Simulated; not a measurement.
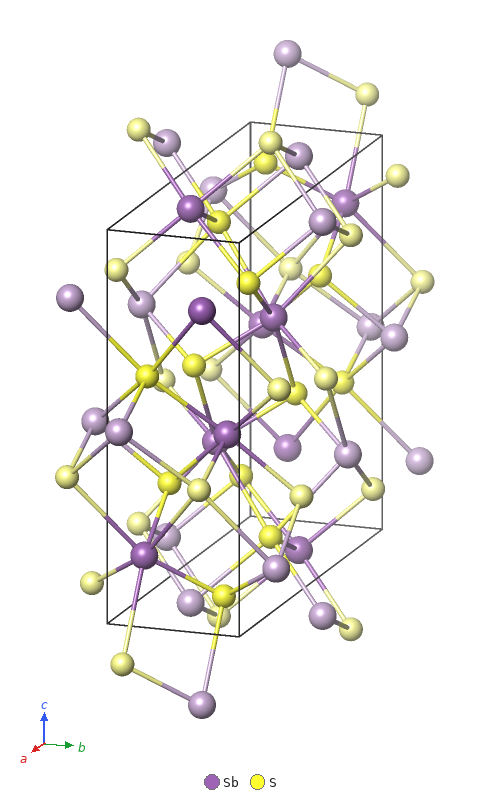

Structure drawing (ball-and-stick), viewed slightly off an axis. Thin lines show the conventional unit cell, with boundary atoms drawn in all their periodic places. Atoms of adjacent cells appear where they bond to atoms in the box, in fainter colours.

Sb₂S₃, space group Pnma (No. 62), a = 11.474 Å, b = 3.842 Å, c = 11.206 Å, α = 90.00°, β = 90.00°, γ = 90.00°. Provenance: a structure listed in the Materials Project. Earlier steps of the study may have refined or changed the cell and positions. It was run through an electronic-structure code as a DFT input.

This one geometry was computed with an electronic-structure code (DFT, plane waves, PAW) at five levels of theory: PBE with spin-orbit coupling, HSE06, PBE0, PBE and r2SCAN.

### Which level gives the highest pressure at this volume, and what does that say about its equilibrium volume?

Highest: PBE with spin-orbit coupling (2.2 GPa) and PBE (2.1 GPa), which points to the largest equilibrium volume. Lowest, with the smallest volume: HSE06 (-0.1 GPa) and PBE0 (-0.2 GPa). Levels within 0.5 GPa of each other can't be told apart.

### How does the band gap change with the level of theory?

PBE with spin-orbit coupling: a gap of 1.26 eV, indirect; PBE: a gap of 1.31 eV, indirect; r2SCAN: a gap of 1.50 eV, indirect; HSE06: a gap of 1.82 eV, indirect; PBE0: a gap of 2.44 eV, indirect.

### Collect the results in a table.

| level | cutoff (eV) | k-mesh of the run's cell | gap (eV) | pressure (GPa) |
| --- | --- | --- | --- | --- |
| PBE with spin-orbit coupling | 420 | 2×6×2 | 1.26 | 2.2 |
| HSE06 | 420 | 2×4×2 | 1.82 | -0.1 |
| PBE0 | 420 | 2×4×2 | 2.44 | -0.2 |
| PBE | 420 | 2×6×2 | 1.31 | 2.1 |
| r2SCAN | 500 | 2×6×2 | 1.50 | 0.8 |

Gaps are taken on the k-mesh, the band path or extra points of each run.

Cost: 5 timed runs behind this (inputs of 20 atoms) took 4.7 s to 3 min of wall time each (median 18 s), on one NVIDIA H100 GPU, with 2 threads of AMD EPYC 7R13 (Zen 3). For example: r2SCAN single point, 4.7 s; PBE band structure, 18 s; HSE06 single point, 2.7 min; PBE0 single point, 3 min. This isn't a like-for-like benchmark. The hosts were shared, and the program was a development build.
